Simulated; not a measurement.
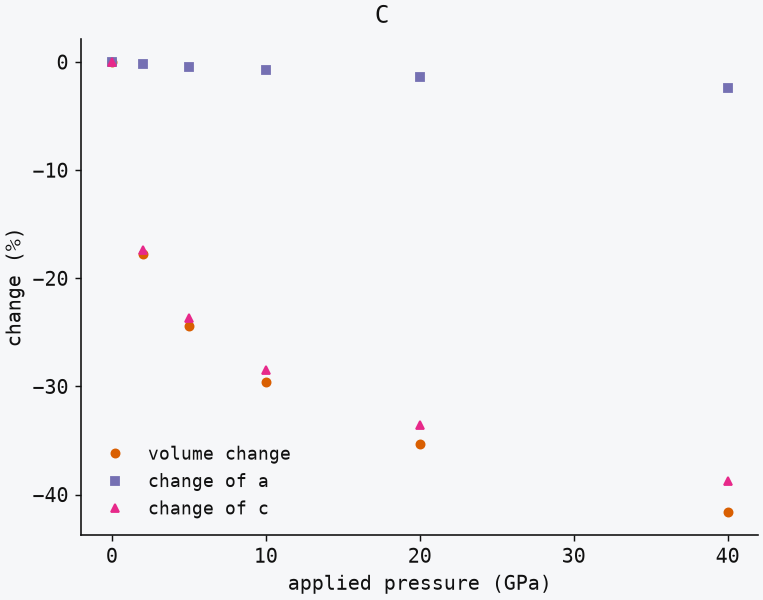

The picture above shows the volume change, change of a and change of c against applied pressure for C, space group P6_3/mmc (No. 194).

Cell as given: a = 2.467 Å, b = 2.467 Å, c = 8.530 Å, α = 90.00°, β = 90.00°, γ = 120.00°; 4 atoms.

Computed with an electronic-structure code: volume, enthalpy and cell of a crystal along a series of hydrostatic pressures at zero temperature, keeping its symmetry; changes are against the given cell; the k mesh follows the cell and the gap; plane waves with PAW datasets, Γ-centred k mesh. Level: PBE, no spin polarisation.

- wave cutoff: 420 eV
- occupations: Gaussian
- k mesh at zero pressure: 21×21×6
- smearing width at zero pressure: 0.1 eV

The change of b equals the change of a.

**How does the volume change vary with applied pressure?**

It falls from 0.00 % at applied pressure 0 GPa to −41.66 % at 40 GPa.

**How does the change of a vary with applied pressure?**

It falls from 0.00 % at applied pressure 0 GPa to −2.40 % at 40 GPa.

Limits of the calculation: the gap is small or closes, and spin-orbit coupling could change it; weakly bound, no dispersion correction.

The computed values:

```csv
applied pressure (GPa),volume change (%),change of a (%),change of c (%)
0,0.00,0.00,0.00
2,-17.72,-0.19,-17.41
5,-24.38,-0.43,-23.72
10,-29.64,-0.78,-28.53
20,-35.37,-1.38,-33.54
40,-41.66,-2.40,-38.75
```

Time and hardware: 6 timed runs behind this (inputs of 4 atoms) needed 2.6 to 54 s of wall time each (median 34 s), on 1 to 4 threads of Arm Neoverse V1 (where recorded). Of these: PBE cell relaxation, 2.6 s on 4 threads. Some hosts were shared with other jobs. The program was a development build.
